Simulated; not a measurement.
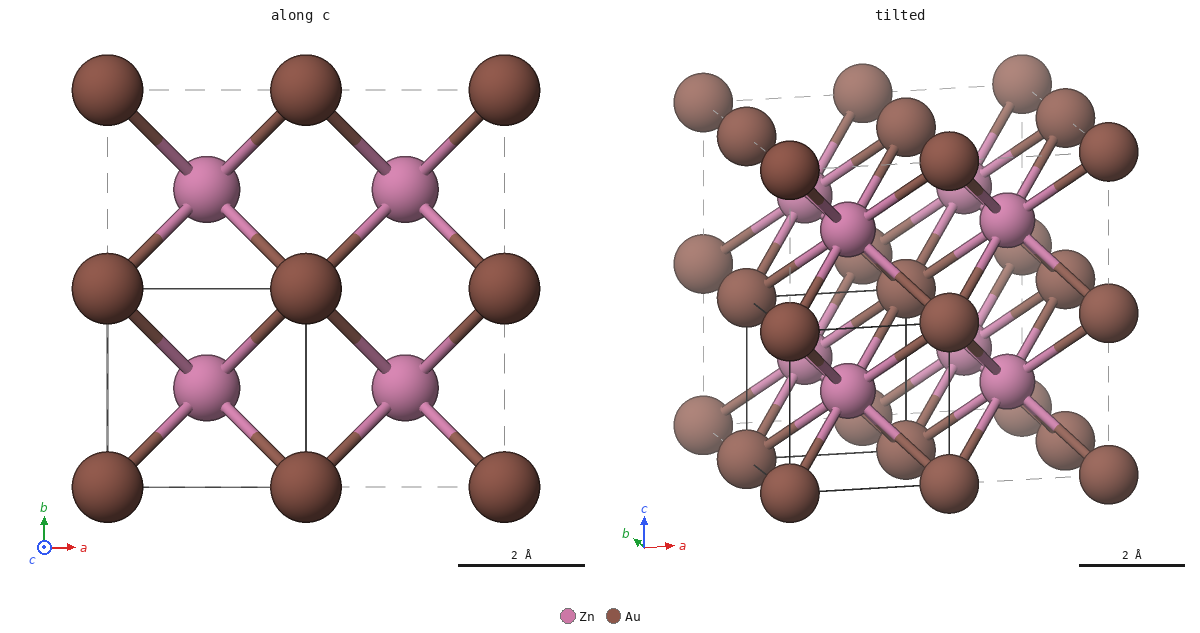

The crystal in a ball-and-stick representation, seen along the c axis and slightly off an axis. The picture spans 2×2×2 cells, one conventional unit cell being drawn with solid lines.

ZnAu, space group Pm-3m (No. 221), a = 3.17 Å, b = 3.17 Å, c = 3.17 Å, α = 90.00°, β = 90.00°, γ = 90.00°.

Computed with an electronic-structure code, DFT PBEsol, scalar-relativistic, plane waves, PAW. Settings: a cutoff energy of 420 eV, k-grid 10×10×10, Gaussian smearing of 0.05 eV, no spin polarisation.

**Classify it as metallic or gapped, with the value.**

No gap: in this calculation bands cross the Fermi level.

**What is the computed pressure?**

The computed pressure is -5.4 GPa (stretched: it would shrink).

The model was built from a structure as deposited in the Crystallography Open Database. Earlier steps of the study, as a rule a relaxation of our own, may have changed the cell and positions, so they can lie some per cent off the listed ones. A calculation with the program used it as input.

At this level of theory the run's own cell isn't at rest (stretched, at -5 GPa), so its distances can differ from those at equilibrium, the more so the softer the solid.

Run time: the PBEsol single point behind this (2 atoms in its input) needed 0.84 s of wall time on 4 threads of Intel Xeon Platinum 8259CL (Skylake/Cascade Lake), with a peak memory of 0.38 GiB. The command was `dft run input.yaml --threads 4 --pin off --max-ram 7168MiB --backend cpu --events-out ev --progress --plain --runs-dir out`. The host was shared, and the program was a development build.
